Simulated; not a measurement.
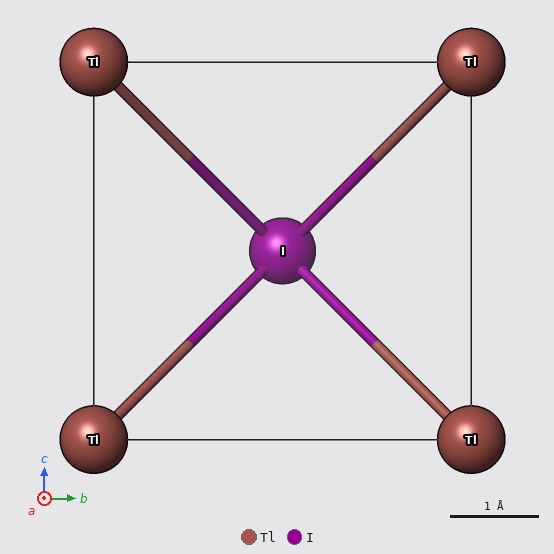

We look at a ball-and-stick model of the crystal along the a axis. The conventional unit cell is outlined; an atom on or near a face, edge or corner is repeated at each equivalent position.

The box has a = 4.30 Å, b = 4.30 Å, c = 4.30 Å, α = 90.00°, β = 90.00°, γ = 90.00°.

The composition is TlI.

Question: What does the coordination shell of I look like?

Answer: Each I has eight Tl in a cubic arrangement at about 3.7 Å.

Question: Describe the connectivity.

Answer: The bonds build a three-dimensional framework.

The structure was taken from a structure as deposited in the Crystallography Open Database. The picture shows the end point of a geometry optimisation with DFT PBE, scalar-relativistic, plane waves, PAW.

Timing: the PBE cell relaxation behind this (2 atoms in its input) took 11 s (wall time) on one thread (processor not recorded). The program was a development build.
